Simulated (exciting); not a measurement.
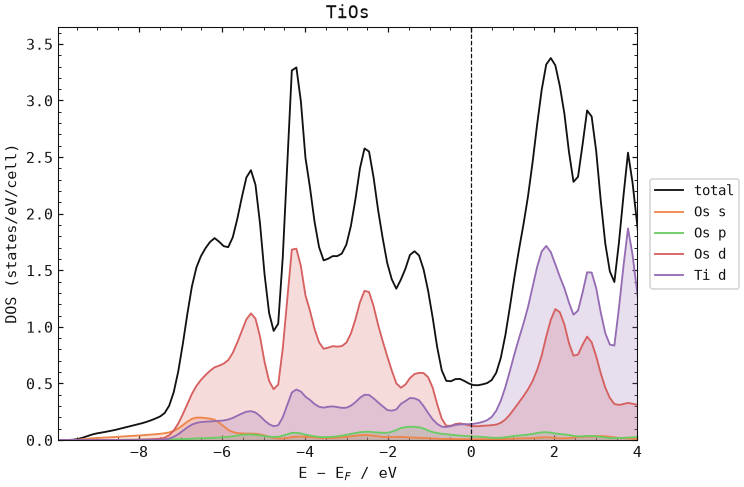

Density of states. Energies are counted from the Fermi level. The partial curves are projected inside the muffin-tin spheres; the rest of the total lies in parts that aren't drawn and between the spheres.

Calculation on CsCl-type TiOs, space group Pm-3m (No. 221), 2 atoms in the cell, volume scaled by a factor 0.8; cubic a = 2.859 Å.

Method: LDA, all-electron LAPW+lo, shipped species files, valence relativity iora*, spin-orbit coupling, no magnetisation, 9×9×9 k mesh in the self-consistent step, Gaussian smearing of 0.1 eV (exciting).

> Metal or insulator, and how many states lie at the Fermi level?

It is a metal. The density of states at the Fermi level is about 0.5 per eV and cell (mean within 0.25 eV), or 0.25 per atom.

> Which states dominate at the Fermi level?

By projected weight, the states within 0.3 eV of the Fermi level are Ti d (42 %) and Os d (38 %).

The density of states comes from the program's own step for it, whose mesh and broadening can differ from those of the self-consistent step. The k mesh is thin for a metal, so its Fermi level is uncertain.

Cost: the exciting run behind this (2 atoms in its input) took 4 min of wall time on one thread of Intel Xeon 6975P-C (Granite Rapids). The host was shared with other jobs, which can slow a run.
